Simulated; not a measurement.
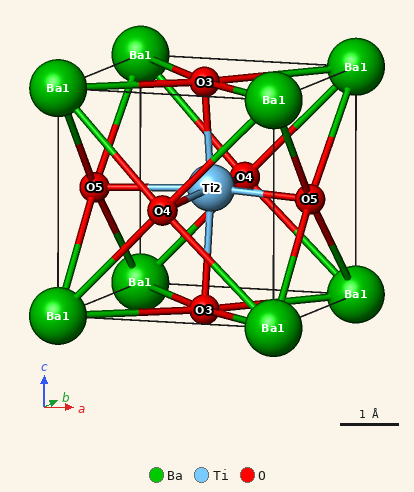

The structure as given in the input (ball-and-stick view of the cell of the calculation, seen at an oblique angle; atoms are numbered from 1 in the order of the input). An atom can appear more than once, as a periodic image.

## Two runs on BaTiO$_{3}$

System: BaTiO$_{3}$ (5 atoms in the cell).
Method of the first run: DFT r2SCAN+U, scalar-relativistic, plane waves, PAW, Ueff = 5 eV on Ti d, spin-polarised.

The structure derives from an entry of the Crystallography Open Database. Text and figures count atoms from 1; the logs count them from 0 in places.

The input, the first run:
```yaml
crystal:
  lattice:
    - [2.8276681575, 1.6325549719, 2.317731608]
    - [-2.8276681575, 1.6325549719, 2.317731608]
    - [0.0, -3.2651099438, 2.317731608]
  atoms:
    - { symbol: Ba, position: [0.0, 0.0, 0.0] }
    - { symbol: Ti, position: [0.514, 0.514, 0.514], spin: 2.5 }
    - { symbol: O, position: [0.4916, 0.4916, 0.9815] }
    - { symbol: O, position: [0.4916, 0.9815, 0.4916] }
    - { symbol: O, position: [0.9815, 0.4916, 0.4916] }
basis:
  ecutwfc: 500
kpoints:
  mp_grid: { grid: [6, 6, 6] }
hamiltonian:
  xc: r2scan
  hubbard: { sites: [{ species: Ti, l: d, u_eff: 5.0 }] }
scf:
  occupations: { method: gaussian, width: 0.05 }
output:
  forces: true
  stress: true
  eigenvalues: true
  populations: true
magnetization:
  spin_polarized: true
```

Command:
```bash
dft run input.yaml --threads 1 --pin off --max-ram 2560MiB --backend cpu --events-out ev --progress --plain --runs-dir out
```

Hardware: 1 thread of Arm Neoverse V2, 24 GiB of memory available, shared host.

Output, shortened to warnings, some set-up lines, iterations and results (the first run):
```
Warning: where an SCF of this run starts from atoms to list the orders of its open shells, Ti (site 1, from 0) starts with 2.00 μB on its 3d shell, in the place of the 2.50 μB that the deck gives it: its open shells can hold no more by Hund's first rule. To start from spheres of the given moment, type scf.initial_density.shell_occupations: []
WARN: the starting moments were not kept: the SCF closed with an absolute magnetisation of 1.5e-6 μB, where they sum to 2.5 μB in size (1 site). That is at most 0.1 of that sum. Measured as dr2_m measures the in/out step, that magnetisation stands 4.9e-13 eV from none, at or under the dr2_threshold of 1.0e-7 eV: it is no larger than a step whose dr2_m would equal this threshold. The system may …
Basis set: ecut = 500 eV, 1647 PW (Γ), exchange–correlation on 120×120×120 points (64 copies of the dense FFT grid, shifted against one another)
Symmetry: 6 space group operations
k-points: 32 of 216 (time reversal used)
Initial density: superposition of atomic densities (chi_scale 0.1, normalization cell, long waves kept (reshape's long-wave potential 0.00 eV rms))
[...]
SCF iter   1: F=—  HF=-10177.550325 eV  |F-HF|=—  |Δ(HF+E_count)|=         —  Δρ=9.66e-2 (↑9.66e-2 ↓6.11e-2)  dr2=3.30e0  dr2_τ=2.16e-1  dr2_m=3.27e0  M=0.000 μB ∫|m|=0.923 …
SCF iter   2: F=—  HF=-10178.472911 eV  |F-HF|=—  |Δ(HF+E_count)|=   9.23e-1  Δρ=6.51e-2 (↑6.51e-2 ↓4.62e-2)  dr2=1.36e0  dr2_τ=3.65e-2  dr2_m=1.62e0  M=0.000 μB ∫|m|=0.922 …
SCF iter   3: F=—  HF=-10178.891340 eV  |F-HF|=—  |Δ(HF+E_count)|=   4.18e-1  Δρ=4.10e-2 (↑3.29e-2 ↓4.10e-2)  dr2=2.61e-1  dr2_τ=2.42e-2  dr2_m=7.26e-1  M=0.000 μB ∫|m|=0.997 …
SCF iter   4: F=—  HF=-10179.328825 eV  |F-HF|=—  |Δ(HF+E_count)|=   4.37e-1  Δρ=4.36e-2 (↑4.36e-2 ↓2.32e-2)  dr2=9.24e-1  dr2_τ=2.48e-2  dr2_m=5.49e-1  M=0.000 μB ∫|m|=0.657 …
SCF iter   5: F=—  HF=-10179.315448 eV  |F-HF|=—  |Δ(HF+E_count)|=   1.34e-2  Δρ=2.32e-2 (↑1.81e-2 ↓2.32e-2)  dr2=2.30e-2  dr2_τ=1.04e-2  dr2_m=2.47e-1  M=0.000 μB ∫|m|=0.687 …
[... 18 lines ...]
SCF iter   4: F=-10179.544558 eV  HF=-10179.497550 eV  |F-HF|=4.70e-2  |Δ(HF+E_count)|=         —  Δρ=1.14e-2 (↑9.44e-3 ↓1.14e-2)  dr2=6.34e-2  dr2_τ=1.94e-3  dr2_m=4.54e-2  …
SCF iter   5: F=-10179.562164 eV  HF=-10179.528854 eV  |F-HF|=3.33e-2  |Δ(HF+E_count)|=   3.13e-2  Δρ=9.04e-3 (↑8.02e-3 ↓9.04e-3)  dr2=3.83e-2  dr2_τ=1.02e-3  dr2_m=3.21e-2  …
SCF iter   6: F=-10179.595281 eV  HF=-10179.590614 eV  |F-HF|=4.67e-3  |Δ(HF+E_count)|=   6.18e-2  Δρ=3.42e-3 (↑3.42e-3 ↓3.26e-3)  dr2=7.35e-4  dr2_τ=1.60e-4  dr2_m=6.26e-3  …
SCF iter   7: F=-10179.598192 eV  HF=-10179.596165 eV  |F-HF|=2.03e-3  |Δ(HF+E_count)|=   5.55e-3  Δρ=2.46e-3 (↑2.46e-3 ↓2.40e-3)  dr2=3.38e-4  dr2_τ=8.38e-5  dr2_m=3.31e-3  …
SCF iter   8: F=-10179.600099 eV  HF=-10179.600075 eV  |F-HF|=2.41e-5  |Δ(HF+E_count)|=   3.91e-3  Δρ=4.34e-4 (↑4.34e-4 ↓3.76e-4)  dr2=9.71e-5  dr2_τ=5.56e-6  dr2_m=4.58e-5  …
an SCF from ferromagnetic starting moments (0.00, 2.00, 0.00, 0.00, 0.00 Bohr magnetons, atom by atom) was given up at its iteration 8, 0.07 meV above the state that the run had reached, since its moments had collapsed: that state stands; the SCF set out from the atoms and, under a Hubbard term, …
WARN: the starting moments were not kept: the SCF closed with an absolute magnetisation of 1.5e-6 μB, where they sum to 2.5 μB in size (1 site). That is at most 0.1 of that sum. Measured as dr2_m measures the in/out step, that magnetisation stands 4.9e-13 eV from none, at or under the dr2_threshold …
this state was not tested for a lower state beside it, because the mixer in use, unlike msr1, does not test its closes by its own steps (another_mixer; see scf.mixing.algorithm and scf.lower_state_search)
SCF converged after 19 iterations
Magnetization: 0.0000 μB (20.0000 up, 20.0000 down)
Absolute magnetization: 0.0000 μB (∫|ρ↑−ρ↓|, with the PAW one-centre terms)
Spin contamination: 0.0000 ħ² per cell (⟨S²⟩ above its minimum at these occupations)
[...]
```

The input of the second run differs as follows (lines with − go, lines with + come):
```diff
-  hubbard: { sites: [{ species: Ti, l: d, u_eff: 5.0 }] }
+  hubbard: { sites: [{ species: Ti, l: d, u_eff: 3.0 }] }
```

How does the second run compare with the first run?

The total energies belong to different models, so their difference says nothing on which is more stable or more accurate. The gap on the mesh goes from 3.36 to 3.09 eV. The pressure goes from 3.80 to 2.96 GPa. The largest force goes from 0.631 to 0.366 eV/Å. U penalises partly filled orbitals: filled states of the shell move down and empty ones up, so the larger U gives the wider gap.

Output, shortened to warnings, some set-up lines, iterations and results (the second run):
```
Warning: where an SCF of this run starts from atoms to list the orders of its open shells, Ti (site 1, from 0) starts with 2.00 μB on its 3d shell, in the place of the 2.50 μB that the deck gives it: its open shells can hold no more by Hund's first rule. To start from spheres of the given moment, type scf.initial_density.shell_occupations: []
WARN: the starting moments were not kept: the SCF closed with an absolute magnetisation of 1.4e-6 μB, where they sum to 2.5 μB in size (1 site). That is at most 0.1 of that sum. Measured as dr2_m measures the in/out step, that magnetisation stands 2.3e-13 eV from none, at or under the dr2_threshold of 1.0e-7 eV: it is no larger than a step whose dr2_m would equal this threshold. The system may …
Basis set: ecut = 500 eV, 1647 PW (Γ), exchange–correlation on 120×120×120 points (64 copies of the dense FFT grid, shifted against one another)
Symmetry: 6 space group operations
k-points: 32 of 216 (time reversal used)
Initial density: superposition of atomic densities (chi_scale 0.1, normalization cell, long waves kept (reshape's long-wave potential 0.00 eV rms))
[...]
SCF iter   1: F=—  HF=-10179.319842 eV  |F-HF|=—  |Δ(HF+E_count)|=         —  Δρ=9.56e-2 (↑9.56e-2 ↓6.28e-2)  dr2=2.78e0  dr2_τ=2.07e-1  dr2_m=3.35e0  M=0.000 μB ∫|m|=0.823 …
SCF iter   2: F=—  HF=-10180.217292 eV  |F-HF|=—  |Δ(HF+E_count)|=   8.97e-1  Δρ=6.42e-2 (↑6.42e-2 ↓4.81e-2)  dr2=1.12e0  dr2_τ=3.65e-2  dr2_m=1.67e0  M=0.000 μB ∫|m|=0.815 …
SCF iter   3: F=—  HF=-10180.634204 eV  |F-HF|=—  |Δ(HF+E_count)|=   4.17e-1  Δρ=4.17e-2 (↑3.46e-2 ↓4.17e-2)  dr2=2.12e-1  dr2_τ=2.19e-2  dr2_m=7.96e-1  M=0.000 μB ∫|m|=0.827 …
SCF iter   4: F=—  HF=-10180.997309 eV  |F-HF|=—  |Δ(HF+E_count)|=   3.63e-1  Δρ=4.10e-2 (↑4.10e-2 ↓2.40e-2)  dr2=6.14e-1  dr2_τ=2.05e-2  dr2_m=5.44e-1  M=0.000 μB ∫|m|=0.567 …
SCF iter   5: F=—  HF=-10181.022245 eV  |F-HF|=—  |Δ(HF+E_count)|=   2.49e-2  Δρ=2.29e-2 (↑1.98e-2 ↓2.29e-2)  dr2=1.13e-2  dr2_τ=8.42e-3  dr2_m=2.66e-1  M=0.000 μB ∫|m|=0.557 …
[... 17 lines ...]
SCF iter   3: F=-10181.129857 eV  HF=-10181.076605 eV  |F-HF|=5.33e-2  |Δ(HF+E_count)|=   4.27e-1  Δρ=1.97e-2 (↑1.61e-2 ↓1.97e-2)  dr2=2.05e-1  dr2_τ=5.61e-3  dr2_m=1.23e-1  …
SCF iter   4: F=-10181.215918 eV  HF=-10181.183149 eV  |F-HF|=3.28e-2  |Δ(HF+E_count)|=         —  Δρ=1.05e-2 (↑8.92e-3 ↓1.05e-2)  dr2=5.12e-2  dr2_τ=1.65e-3  dr2_m=4.14e-2  …
SCF iter   5: F=-10181.227256 eV  HF=-10181.204760 eV  |F-HF|=2.25e-2  |Δ(HF+E_count)|=   2.16e-2  Δρ=8.30e-3 (↑7.44e-3 ↓8.30e-3)  dr2=3.11e-2  dr2_τ=8.14e-4  dr2_m=2.82e-2  …
SCF iter   6: F=-10181.248320 eV  HF=-10181.245934 eV  |F-HF|=2.39e-3  |Δ(HF+E_count)|=   4.12e-2  Δρ=2.66e-3 (↑2.51e-3 ↓2.66e-3)  dr2=5.36e-4  dr2_τ=8.99e-5  dr2_m=3.72e-3  …
SCF iter   7: F=-10181.249688 eV  HF=-10181.248553 eV  |F-HF|=1.13e-3  |Δ(HF+E_count)|=   2.62e-3  Δρ=1.88e-3 (↑1.82e-3 ↓1.88e-3)  dr2=2.12e-4  dr2_τ=5.18e-5  dr2_m=1.91e-3  …
an SCF from ferromagnetic starting moments (0.00, 2.00, 0.00, 0.00, 0.00 Bohr magnetons, atom by atom) was given up at its iteration 7, 0.90 meV above the state that the run had reached, since its moments had collapsed: that state stands; the SCF set out from the atoms and, under a Hubbard term, …
WARN: the starting moments were not kept: the SCF closed with an absolute magnetisation of 1.4e-6 μB, where they sum to 2.5 μB in size (1 site). That is at most 0.1 of that sum. Measured as dr2_m measures the in/out step, that magnetisation stands 2.3e-13 eV from none, at or under the dr2_threshold …
this state was not tested for a lower state beside it, because the mixer in use, unlike msr1, does not test its closes by its own steps (another_mixer; see scf.mixing.algorithm and scf.lower_state_search)
SCF converged after 19 iterations
Magnetization: 0.0000 μB (20.0000 up, 20.0000 down)
Absolute magnetization: 0.0000 μB (∫|ρ↑−ρ↓|, with the PAW one-centre terms)
Spin contamination: 0.0000 ħ² per cell (⟨S²⟩ above its minimum at these occupations)
[...]
```

The two runs side by side:

| quantity | the first run | the second run |
| --- | --- | --- |
| outcome | converged | converged |
| free energy per atom (eV) | −2035.9200 | −2036.2501 |
| gap on the mesh (eV) | 3.36 | 3.09 |
| net moment of the cell (μB) | 0.00 | 0.00 |
| absolute moment of the cell (μB) | 0.00 | 0.00 |
| pressure (GPa) | 3.80 | 2.96 |
| largest force (eV/Å) | 0.631 | 0.366 |
| irreducible k-points | 32 | 32 |
| plane waves at Γ | 1647 | 1647 |
| wall time (shared host) | 2.5 min | 2.3 min |

For both runs: The electronic state found may not be the lowest one. Warnings: starting moments were lost or changed; no lower state was ruled out.
